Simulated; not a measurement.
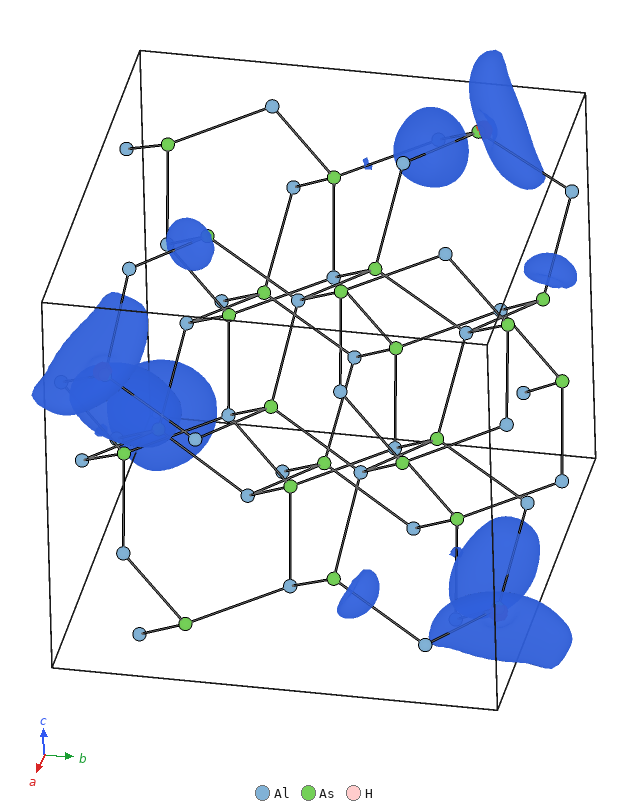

Figure. Al$_{24}$As$_{24}$H (cell with a defect). Isosurfaces of the magnetisation density (up minus down) at +0.005 (blue) and −0.005 e/Å³ (red), seen at an oblique angle. Sticks mark near contacts.

Spin-polarised.

Level of theory: DFT PBE, scalar-relativistic, plane waves, PAW.

Al$_{24}$As$_{24}$H (cell with a defect), 49 atoms, a = 10.46 Å, b = 10.46 Å, c = 10.46 Å, α = 84.00°, β = 84.00°, γ = 84.00°.

Where is the spin, and how is it ordered?

The largest spin moments sit on H: +0.4 μB in one cell of 49 atoms: with much of the spin spread outside that site. The cell of the calculation (49 atoms) carries 1.0 μB of net spin moment.

Cost: the PBE relaxation behind this (49 atoms in its input) took 7.9 min on 4 threads of virtual AMD Turin (Zen 5), with a peak memory of 5.2 GiB. The host was shared, and the program was a development build.
